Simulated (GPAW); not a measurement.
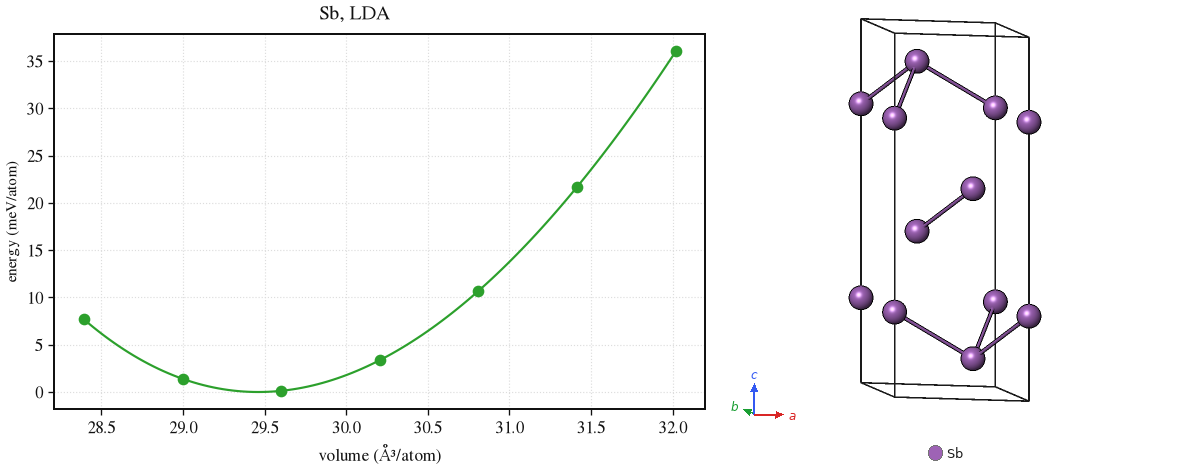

The plot gives the computed energy against volume for Sb, space group R-3m (No. 166). The conventional cell is drawn beside the plot.

Starting cell:
```yaml
crystal:
  lattice:
    - [2.15420, 1.24373, 3.75800]
    - [-2.15420, 1.24373, 3.75800]
    - [0.00000, -2.48746, 3.75800]
  atoms:
    - { symbol: Sb, position: [0.76651, 0.76651, 0.76651] }
    - { symbol: Sb, position: [0.23349, 0.23349, 0.23349] }
```

How it was computed, with GPAW 26.7.0: PAW DFT in plane waves, on a grid or in atomic orbitals, no spin polarisation; energies at scaled volumes of the given cell, shape and fractions fixed, counted from the fit's minimum, third-order Birch-Murnaghan fit. Level: LDA.

```csv
setting,value
k mesh,6×6×6
occupations,Fermi–Dirac
smearing width,0.05 eV
potentials,GPAW PAW data sets (gpaw data 1.2.1)
wave cutoff,600 eV
program settings,basis pw
```

From this curve and the settings, what does the calculation give for the pressure at the same points?

The pressure falls from 2.35 GPa at volume 28.39 Å³/atom to −4.23 GPa at 32.02 Å³/atom, and changes sign near 29.45 Å³/atom.

```csv
volume (Å³/atom),pressure (GPa)
28.39,2.35
29.00,0.95
29.60,-0.31
30.21,-1.45
30.81,-2.48
31.41,-3.41
32.02,-4.23
```

Limits of the calculation: the atomic fractions, and in a volume scan the shape, are frozen while scaling, which makes layered, chain and framework solids too stiff.

Time and hardware: the LDA equation of state behind this (2 atoms in its input) took 2.9 min of wall time on one thread of Arm Neoverse V2. The host was shared with other jobs, which can slow a run.
